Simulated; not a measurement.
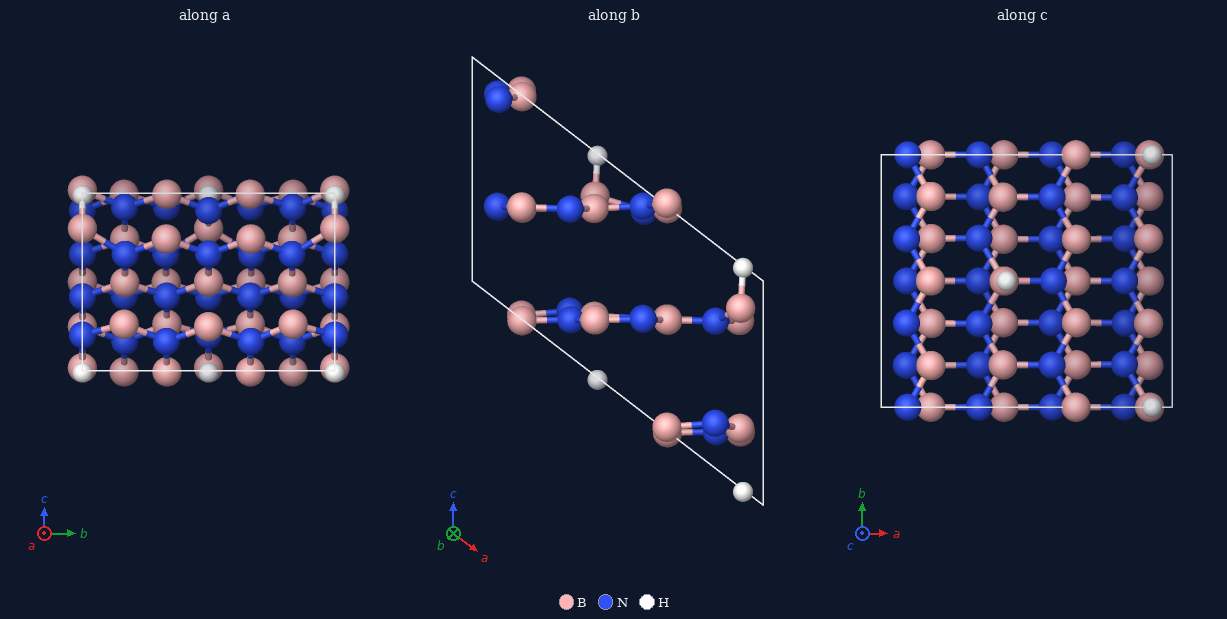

The figure gives a ball-and-stick picture of the atoms, viewed along the a axis, along the b axis and along the c axis. One conventional unit cell is framed, with atoms on its boundary repeated.

The composition is B12HN12.

Q: What is the coordination of N?

A: Three B in a distorted trigonal planar arrangement.

Q: Which atoms are bonded to H?

A: One B.

Q: Is the bonded network molecular, chain-like, layered or three-dimensional?

A: The contacts within bonding distance build B12HN12 layers parallel to (10-1).

The structure was taken from a structure listed in the Materials Project, repeated into a supercell with a point defect put in. The atoms were relaxed in a fixed cell with the program, DFT PBE+D3(BJ), scalar-relativistic, plane waves, PAW.

Run time: the PBE+D3(BJ) relaxation behind this (25 atoms in its input) took 20 s (wall time) on 4 threads of Intel Xeon Platinum 8375C (Ice Lake), with a peak memory of 0.66 GiB. The host was shared with other jobs. The program was a development build.
